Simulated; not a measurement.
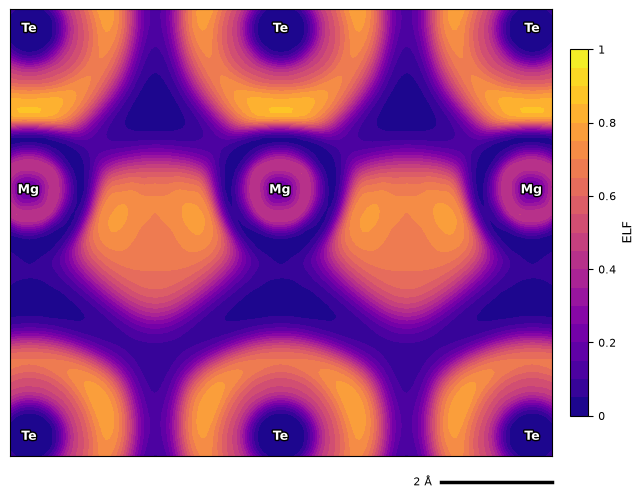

*MgTe. ELF on the (010) plane of the conventional cell.*

Space group P1; changed on purpose from its base cell (atoms moved at random by about 0.05 A); not relaxed (largest force 0.7 eV/Å); computed pressure about 3 GPa in this cell.

The calculation used Kohn-Sham DFT of a periodic cell, PBE, built-in PAW.

In a PAW calculation such maps are meaningful between the atoms, not at the nuclei.

What do the fields say about this system?

- The plane passes through Te and Mg nuclei.
- Mg–Te (2.90 Å): the ELF peaks at about 0.85 in the valence shell of Te, 1.5 Å from its nucleus, and is about 0.85 at the midpoint.

Metal or insulator at this level of theory?

It is gapped, with a Kohn–Sham gap of 2.5 eV at the computed k-points (the band edges may lie off the mesh, which would make the gap smaller).

A run of the PBE single point behind this (4 atoms in its input) needed 33 s (wall time) on one thread of Intel Xeon at 2.3 GHz, with a peak memory of 0.56 GiB. The host was shared, and the program was a development build.
